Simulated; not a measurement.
Rh (slab)

Input

```
crystal:
  lattice:
    - [5.4163401137, 0.0, 0.0]
    - [-2.7081700568, 4.690688134, 0.0]
    - [0.0, 0.0, 20.4224231839]
  atoms:
    - { symbol: Rh, position: [0.3333333333, 0.1666666667, 0.3917262867] }
    - { symbol: Rh, position: [0.3333333333, 0.6666666667, 0.3917262867] }
    - { symbol: Rh, position: [0.8333333333, 0.1666666667, 0.3917262867] }
    - { symbol: Rh, position: [0.8333333333, 0.6666666667, 0.3917262867] }
    - { symbol: Rh, position: [0.6666666667, 0.3333333333, 0.5] }
    - { symbol: Rh, position: [0.6666666667, 0.8333333333, 0.5] }
    - { symbol: Rh, position: [0.1666666667, 0.3333333333, 0.5] }
    - { symbol: Rh, position: [0.1666666667, 0.8333333333, 0.5] }
    - { symbol: Rh, position: [0.0, 0.5, 0.6082737133] }
    - { symbol: Rh, position: [0.0, 0.0, 0.6082737133] }
    - { symbol: Rh, position: [0.5, 0.5, 0.6082737133] }
    - { symbol: Rh, position: [0.5, 0.0, 0.6082737133] }
basis:
  ecutwfc: 420
kpoints:
  mp_grid: { grid: [4, 4, 1] }
hamiltonian:
  xc: pbe
scf:
  occupations: { method: gaussian, width: 0.1 }
output:
  forces: true
  eigenvalues: true
  write_density: true
  write_potential: true
  elf: true
  volumetric_format: npy
relax:
  adjacent_minimum: "off"
  f_tol: 0.03
  max_steps: 70
  constraints: [{ sites: [0, 1, 2, 3] }]
efield:
  axis: 3
  dipole_correction: true
  ramp_width: 0.04
```

Run with:

```sh
dft run input.yaml --threads 4 --pin off --max-ram 10240MiB --backend cpu --events-out ev --progress --plain --runs-dir out
```

The fields are those of the relaxed geometry.

Computed without spin polarisation.

Level of theory: DFT PBE, scalar-relativistic, plane waves, PAW.

### What will maps of the valence pseudo-density and electron localisation function show?

Rh–Rh (2.71 Å): ρ is about 0.36 e/Å³ halfway; the ELF is about 0.25 at the midpoint: no shared electron pair shows on this line.

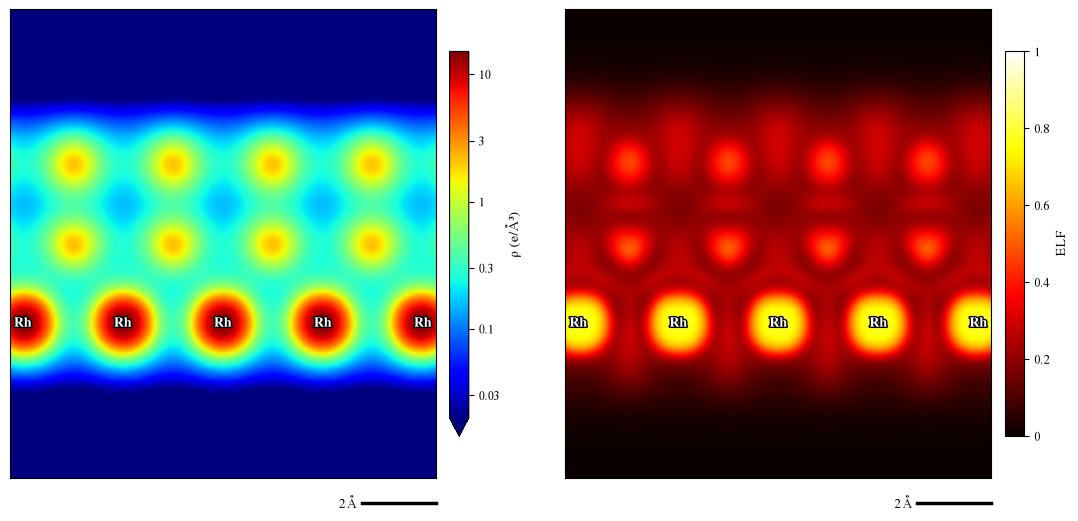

Computed valence pseudo-density and electron localisation function on the (100) plane of the calculation cell, a cut from vacuum to vacuum, in this order. Atoms just off the plane (Rh, 0.8 Å away) can leave unmarked features too.

Core electrons are frozen (PAW), and the valence fields are smoothed inside the atomic spheres.

Time and hardware: a run of the PBE relaxation behind this (12 atoms in its input) took 34 s on 4 threads of Arm Neoverse V2, with a peak memory of 1.2 GiB. The host was shared with other jobs. The program was a development build.
